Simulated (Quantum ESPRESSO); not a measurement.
CrAgS2

```cif
data_structure
_symmetry_space_group_name_H-M 'P 1'
_symmetry_Int_Tables_number 1
_cell_length_a 3.4974
_cell_length_b 3.4974
_cell_length_c 20.4810
_cell_angle_alpha 90.000
_cell_angle_beta 90.000
_cell_angle_gamma 120.000
_cell_volume 216.96
loop_
_atom_site_label
_atom_site_type_symbol
_atom_site_fract_x
_atom_site_fract_y
_atom_site_fract_z
_atom_site_occupancy
Ag1 Ag 0.33333 0.66667 0.82267 1
Ag2 Ag 0.66667 0.33333 0.48933 1
Ag3 Ag 0.00000 0.00000 0.15600 1
Cr1 Cr 0.33333 0.66667 0.66667 1
Cr2 Cr 0.66667 0.33333 0.33333 1
Cr3 Cr 0.00000 0.00000 0.00000 1
S1 S 0.00000 0.00000 0.73410 1
S2 S 0.33333 0.66667 0.40077 1
S3 S 0.66667 0.33333 0.06743 1
S4 S 0.33333 0.66667 0.93797 1
S5 S 0.66667 0.33333 0.60463 1
S6 S 0.00000 0.00000 0.27130 1
```

Space group R3m; not relaxed (largest force 0.6 eV/Å); computed pressure about −4 GPa in this cell; spin-polarised.

These are results of Kohn-Sham DFT of a periodic cell, PBEsol, GBRV 1.5 PBEsol (Quantum ESPRESSO), not measurements.

The density is the valence pseudo-density of a pseudopotential calculation; it isn't the true density close to the nuclei.

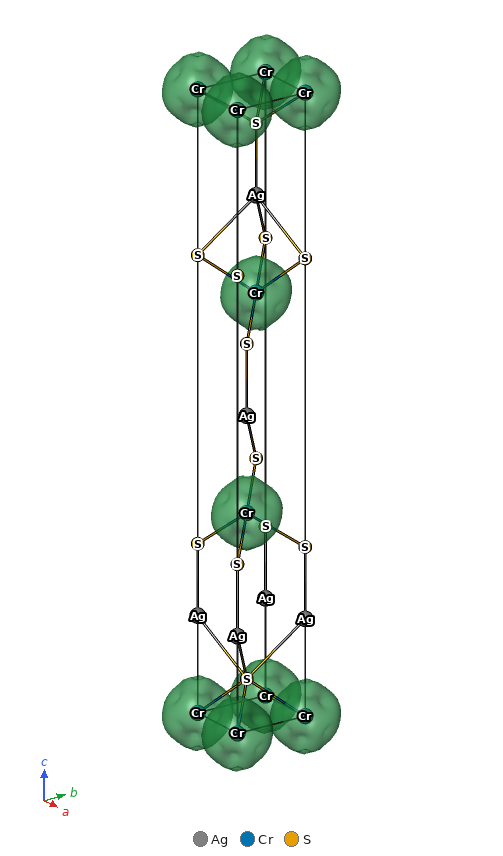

Figure 1. Isosurface of the spin density at +0.08 e/Å³ (green), seen slightly off an axis. Sticks mark near contacts.

**Describe the spin distribution.**

The spin density sits on Cr: +2.7 μB (×3) in one cell of 12 atoms, with smaller moments on S (up to −0.07 μB): parallel moments, as they must be, since the calculation's own cell holds one magnetic site. The cell of the calculation (4 atoms) carries 3.0 μB of net spin moment.

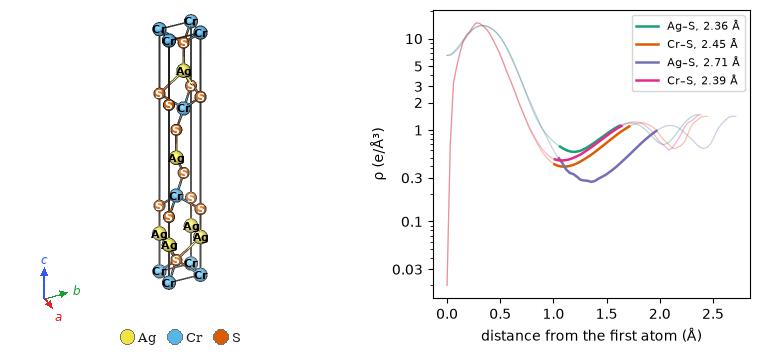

Figure 2. Valence charge density (pseudo) along straight lines between neighbouring atoms. Thin, pale parts lie inside the atomic spheres. The structure is drawn too.

**Compare the contacts.**

Ag–S (2.36 Å): ρ is about 0.58 e/Å³ halfway.
Cr–S (2.45 Å): the density is about 0.43 e/Å³ at the midpoint.
Ag–S (2.71 Å): ρ is about 0.27 e/Å³ halfway.
Cr–S (2.39 Å): the density is about 0.5 e/Å³ at the midpoint.

**Does the calculation make it a metal, or give it a gap?**

It is gapped, with a Kohn–Sham gap of 0.65 eV on the k-point mesh (the band edges may lie off the mesh, which would make the gap smaller).

The PBEsol single point behind this (4 atoms in its input) took 13 min of wall time on 2 MPI ranks of Intel Xeon 6975P-C (Granite Rapids). The host was shared with other jobs, which can slow a run. Quantum ESPRESSO was version 7.5.
